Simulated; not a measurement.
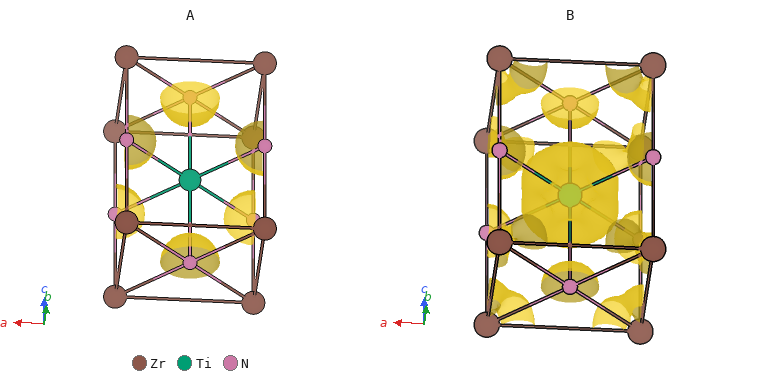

ZrTiN2: densities of the states in two energy windows, as isosurfaces (each at a level of its own) in the conventional cell.

Space group P4/mmm; the calculation finds a residual pressure of about −3 GPa at this fixed cell. The cell comes from a database of computed structures, not from a measurement.

Level of theory: DFT PBE, scalar-relativistic, plane waves, PAW.

The plotted fields are those of the smooth pseudo-waves, so they aren't physical inside the PAW spheres.

The windows, about the Fermi level, are −16.5 to −14.1 eV and −1.2 to 0.0 eV. Which panel shows which?

Panel A: −16.5 to −14.1 eV, a separate group of bands (semicore or deep states), mainly N 2s (70 %) and Zr 4d (10 %).
Panel B: −1.2 to 0.0 eV, the filled states just under the Fermi level, mainly Ti 3d (55 %), Zr 4d (30 %) and N 2p (15 %).
The characters are Löwdin shares on a minimal set of atomic orbitals.

Cost of the run: 6.2 s on 1 thread of Arm Neoverse V1, on a shared host, peak memory 0.39 GiB.
